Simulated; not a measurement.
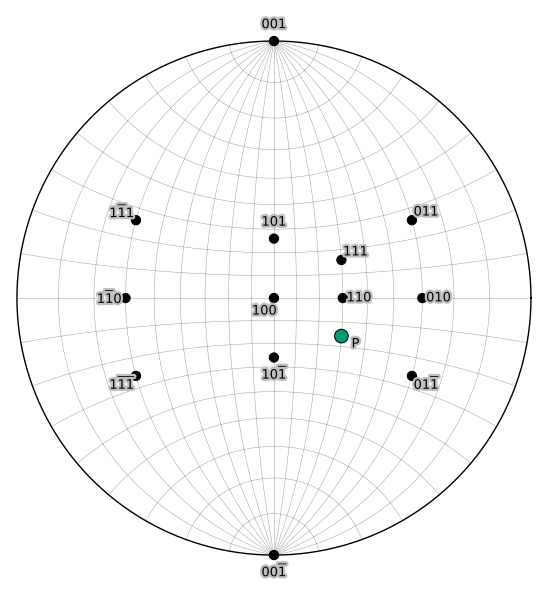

For Na₃Bi, the end point of a relaxation with the program, DFT PBE+D3(BJ), scalar-relativistic, plane waves, PAW: stereographic projection of plane normals (upper hemisphere) centred on (1 0 0). The drawing is computed from the coordinates (standard cell, symmetry found to 0.002 Å).

a = 5.353 Å, b = 5.353 Å, c = 9.486 Å, α = 90.00°, β = 90.00°, γ = 120.00°.

### Index the pole marked P.

P is (1 1 −1), in four indices (1 1 −2 −1), 33.5° from the centre.

### What is the angle between the normals of (1 −1 0) and (0 0 1), and what are their d_hkl = 1/|g|?

90.0°; d = 4.635 Å and 9.486 Å.

Run time: the PBE+D3(BJ) cell relaxation behind this took 85 s of wall time on one thread of Intel Xeon Platinum 8488C (Sapphire Rapids). Shared host; development build.
